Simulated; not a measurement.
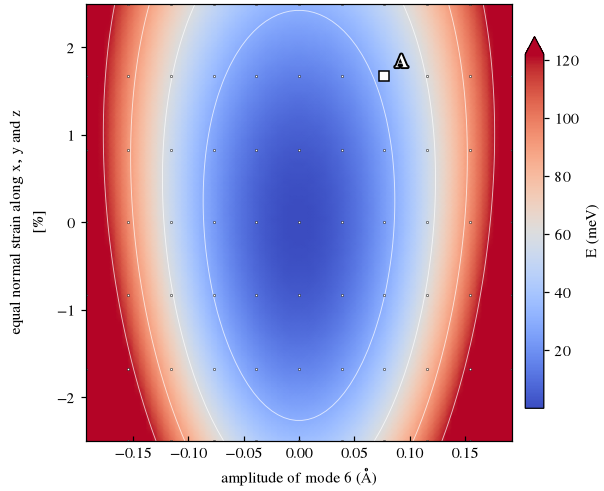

Li2S (Fm-3m, No. 225; 3 atoms in the cell). The energy is mapped over a normal mode and a strain (zone-centre modes of the 3-atom cell of this scan) (x, y and z along the cube axes). Coordinates scanned: (1) amplitude of mode 6 (332 cm⁻¹), largest displacement in the unstrained cell; (2) equal normal strain along x, y and z. Nothing is relaxed (the pattern is fixed in fractional coordinates). Grid: 11 × 7 points; 42 points were computed and 35 follow by symmetry. Points are written as (first, second). All energies are given in meV per cell relative to the lowest grid point. All numbers below come from DFT r2SCAN, scalar-relativistic, plane waves, PAW. Settings: cutoff 520 eV, k-mesh 8×8×8, gaussian smearing 0.05 eV, no spin polarisation.

In the figure: a smooth colour map with a few white contour lines, dots at the grid points, one colour for all values above the top of the scale, the point A. Between grid points the surface is interpolated.

### Is A at rest? If not, where is it pushed?

A, at (0.077 Å, 1.67 %), is not a stationary point. The computed force is 530 meV for each Å towards smaller values of the first coordinate and 15 meV for each 1 % towards smaller values of the second coordinate.

The run behind this (3 atoms in its input) took 5.2 min (wall time) on one thread of Arm Neoverse V1. Command: `dft run input.yaml --threads 1 --pin off --max-ram 2048MiB --backend cpu --events-out ev --progress --plain --runs-dir out`. The host was shared with other jobs. The program was a development build.
